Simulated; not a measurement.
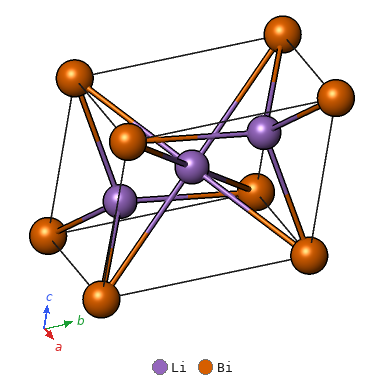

System: Li₃Bi, space group Fm-3m (No. 225). The picture shows the cell.

Structure:
```
CELL_PARAMETERS angstrom
0.00000 3.34550 3.34550
3.34550 0.00000 3.34550
3.34550 3.34550 0.00000
ATOMIC_POSITIONS crystal
Li 0.75000 0.75000 0.75000
Li 0.50000 0.50000 0.50000
Li 0.25000 0.25000 0.25000
Bi 0.00000 0.00000 0.00000
```

Method: all atoms of one element of a crystal moved along a line, all else fixed, by plane-wave density functional theory with PAW datasets, free energies less that of the undisturbed cell; scalar-relativistic. Level: LDA, no spin polarisation.

- wave cutoff: 420 eV
- k mesh: 10×10×10
- occupations: Gaussian
- smearing width: 0.05 eV
- k shift: (0, 0, 0) (mesh steps)
- start: as given
- moved element: Bi
- direction: (0, 0, 1) (Cartesian unit vector)

The points at displacement −0.15, −0.05, 0.1 and 0.2 follow from computed ones by symmetry.

Predict the energy change and force along the direction (sum over moved atoms) against displacement. The displacement takes the values −0.200, −0.150, −0.100, −0.050, 0.000, 0.050, 0.075, 0.100, 0.125, 0.150, 0.175, 0.200 Å.

The energy rises on both sides of the starting structure, which is therefore the lowest of these points. The energy change is 0.0521 eV/cell at displacement −0.200 Å and 0.0521 eV/cell at 0.200 Å; the lowest computed point is at displacement 0.000 Å (0.0000 eV/cell), and no other minimum shows. The force along the direction (sum over moved atoms) falls from 0.52 eV/Å at displacement −0.200 Å to −0.52 eV/Å at 0.200 Å, and changes sign near 0.000 Å. The harmonic force constant k (E = k x²/2 near the start) is 2.6 eV/Å².

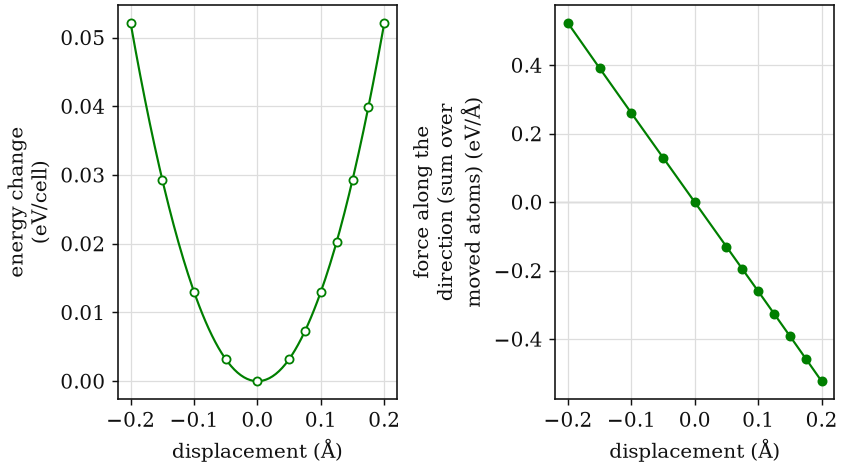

Limits of the calculation: reference crystal is not relaxed.

Run times: 8 of the runs behind this (LDA single point; inputs of 4 atoms) took 5.1 to 15 s of wall time each (median 15 s), on one thread (processor not recorded). Launch command: `dft run input.yaml --threads 1 --pin off --max-ram 1228MiB --backend cpu --events-out ev --progress --plain --runs-dir out`. The program was a development build.
